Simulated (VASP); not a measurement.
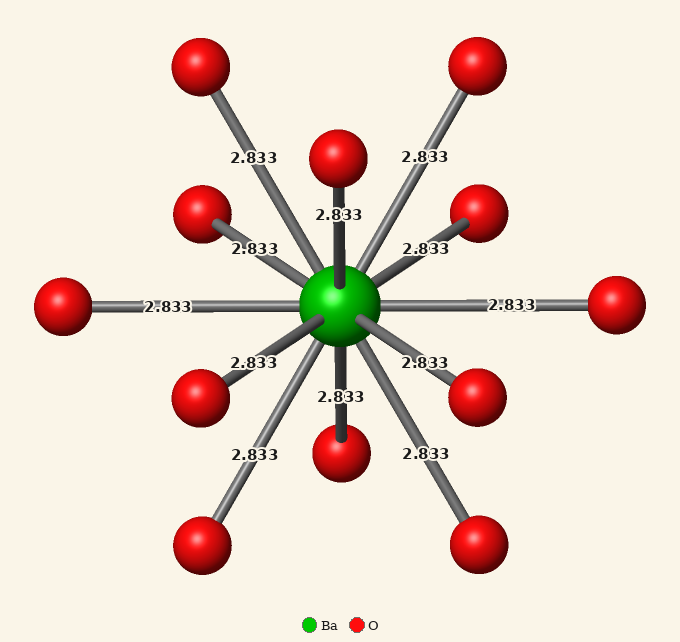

The surroundings of site Ba1 (at 0.500, 0.500, 0.500) in BaTiO3 (Pm-3m), with bond lengths in Å.

Origin of the cell: an entry of the Crystallography Open Database, as set up for an electronic-structure calculation.

```xyz
5
Lattice="4.0060 0.0000 0.0000 0.0000 4.0060 0.0000 0.0000 0.0000 4.0060" Properties=species:S:1:pos:R:3 pbc="T T T"
Ba    2.0030    2.0030    2.0030
Ti    0.0000    0.0000    0.0000
O     0.0000    0.0000    2.0030
O     0.0000    2.0030    0.0000
O     2.0030    0.0000    0.0000
```

Bond valence s = exp((R0 − d)/b), R0 fitted to published crystal structures with b = 0.37 Å; R0 in Å: Ba2+–O 2.279.

### Calculate the bond-valence sum of Ba1 from the bonds drawn.

12 × 0.224 = 2.68 v.u., against a formal valence of 2: overbonded (bonds short for this ion) by 0.68.

Further R0 (Å): Ti4+–O 1.801.

### And over the whole structure?

| site | x, y, z | formal valence | bond-valence sum | difference |
| --- | --- | --- | --- | --- |
| Ba1 | 0.500, 0.500, 0.500 | +2 | 2.71 | 0.71 |
| Ti1 | 0.000, 0.000, 0.000 | +4 | 3.49 | -0.51 |
| O1 | 0.000, 0.000, 0.500 | −2 | 2.07 | 0.07 |

These sums include all anions within 5 Å. The global instability index (root mean square of the differences over all atoms) is 0.39 v.u.: above 0.2, which by the usual rule of thumb marks a strained structure, or a parameter that doesn't suit the bond. The cell was not relaxed for this table, and a volume that is off by a few per cent shifts all sums together.

The PBE single point behind this (5 atoms in its input) took 35 s of wall time on one MPI rank of Intel Xeon Platinum 8488C (Sapphire Rapids). Command: `mpirun -np 1 vasp_std > vasp.out`. The host was shared with other jobs.
